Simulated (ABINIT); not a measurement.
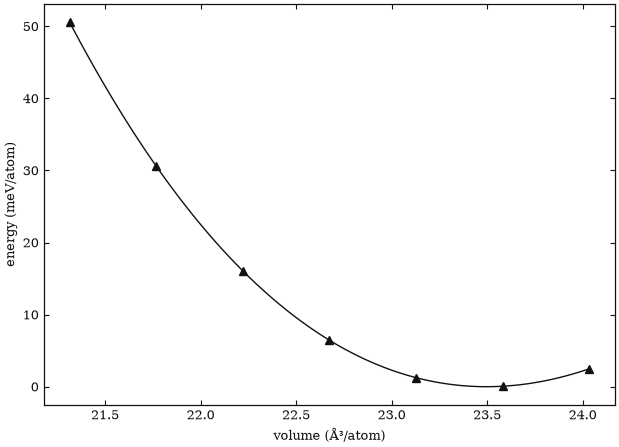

The plot gives the computed energy against volume.

Calculation (ABINIT 10.8.3): plane-wave DFT, no spin polarisation; energies at scaled volumes of the given cell, shape and fractions fixed, counted from the fit's minimum, third-order Birch-Murnaghan fit. Level: PBE.

### For which of these solids was it computed?
A. Pb, Fm-3m (No. 225)
B. InP, F-43m (No. 216)
C. AlAs, F-43m (No. 216)

C, AlAs: energy from 0.07 meV/atom to 50.57 meV/atom, V0 23.5 Å³/atom, B0 67.4 GPa. The others give: Pb, energy from 0.21 meV/atom to 58.75 meV/atom, V0 31.91 Å³/atom, B0 40.7 GPa; InP, energy from 0.24 meV/atom to 68.24 meV/atom, V0 26.49 Å³/atom, B0 57.6 GPa.

For AlAs, limits of the calculation: pressures at fixed basis lie under the slope of the energies.

For InP, limits of the calculation: pressures at fixed basis lie under the slope of the energies; the cutoff is too low for a sound stress, which is left out.

For Pb, limits of the calculation: pressures at fixed basis lie under the slope of the energies; spin-orbit coupling left out, heavy elements.

Cost: 3 timed runs behind this (PBE equation of state) took 26 to 91 s of wall time each, on one thread of Arm Neoverse V1. Launch command: `abinit run.abi > log 2>&1`. The hosts were shared with other jobs, which can slow a run.
